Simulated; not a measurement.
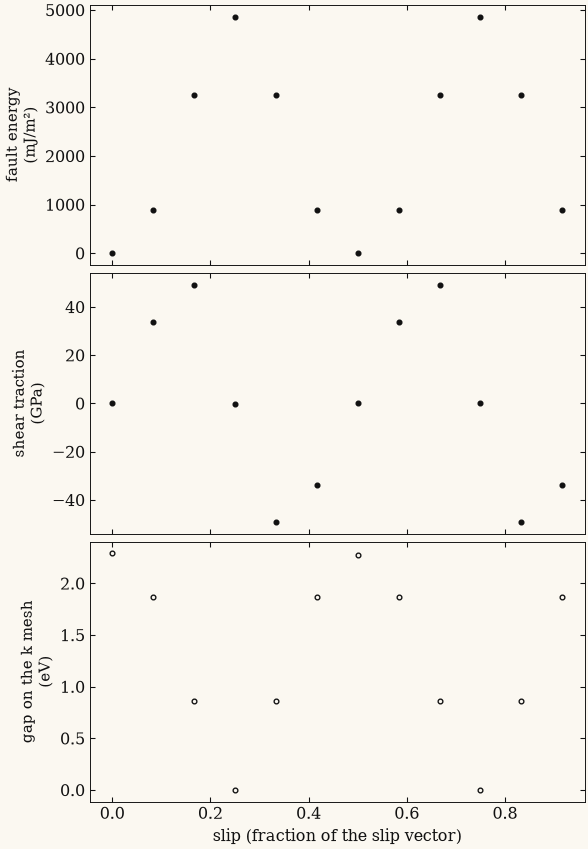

The plot gives the computed fault energy, shear traction and gap on the k mesh against slip for AlGa₃N₄, space group P-43m (No. 215).

Starting cell:
```xyz
16
Lattice="0.0000 -4.4676 0.0000 0.0000 0.0000 -4.4676 8.9353 0.0000 0.0000" Properties=species:S:1:pos:R:3 pbc="T T T"
Al    7.2711   -4.4676   -4.4676
Al    2.8034   -4.4676   -4.4676
Ga    0.5696   -2.2338   -4.4676
Ga    5.0373   -2.2338   -4.4676
Ga    0.5696   -4.4676   -2.2338
Ga    5.0373   -4.4676   -2.2338
Ga    7.2711   -2.2338   -2.2338
Ga    2.8034   -2.2338   -2.2338
N     1.7090   -1.0944   -3.3732
N     6.1766   -1.0944   -3.3732
N     1.7090   -3.3732   -1.0944
N     6.1766   -3.3732   -1.0944
N     8.3655   -1.0944   -1.0944
N     3.8979   -1.0944   -1.0944
N     8.3655   -3.3732   -3.3732
N     3.8979   -3.3732   -3.3732
```

Method: rigid slide of a crystal across a plane by tilting cell vector c, one fault a cell, unrelaxed, by plane-wave density functional theory with PAW datasets, free energies less that of the undisturbed cell; scalar-relativistic. Level: PBEsol, no spin polarisation.

wave cutoff 420 eV; k mesh 6×6×3; occupations Gaussian; smearing width 0.05 eV; k shift (0, 0, 0) (mesh steps); start relaxed; height of the cut 0 (fraction of cell vector c); slip vector (1, 1) (multiples of cell vectors a and b).

The points at slip 0.5833, 0.6667, 0.75, 0.8333 and 0.9167 follow from computed ones by symmetry.

How high is the barrier to slip, and is there a metastable fault?

Answer. The highest fault energy among the points, a lower bound to the barrier to rigid slip along this vector, is 4860 mJ/m² at slip 0.25; at slip 0.5 the energy lies below that of the undisturbed crystal (−4 mJ/m²), which is therefore not the lowest state along this slip.

Read off the course of the shear traction.

Answer. It goes from 0.00 GPa at slip 0.0000 to −33.70 GPa at 0.9167, not monotonically, with a low of −49.03 GPa at 0.3333 and a high of 49.03 GPa at 0.6667.

Limits of the calculation: gap closes along the scan on a mesh chosen for the insulator; odd k mesh can miss points on the zone edge.

The computed values:

```tsv
slip (fraction of the slip vector)	fault energy (mJ/m²)	shear traction (GPa)	gap on the k mesh (eV)
0.0000	0.0	0.00	2.290
0.0833	889.6	33.70	1.871
0.1667	3257.2	49.01	0.861
0.2500	4860.2	-0.10	0.000
0.3333	3253.5	-49.03	0.862
0.4167	885.5	-33.71	1.868
0.5000	-4.0	0.00	2.275
0.5833	885.5	33.71	1.868
0.6667	3253.5	49.03	0.862
0.7500	4860.2	0.10	0.000
0.8333	3257.2	-49.01	0.861
0.9167	889.6	-33.70	1.871
```

Timing: 7 of the runs behind this (PBEsol single point; inputs of 16 atoms) took 14 to 37 s of wall time each (median 23 s), on 2 threads of Arm Neoverse V1. Launch command: `dft run input.yaml --threads 2 --pin off --max-ram 5120MiB --backend cpu --events-out ev --progress --plain --runs-dir out`. The hosts were shared with other jobs. The program was a development build.
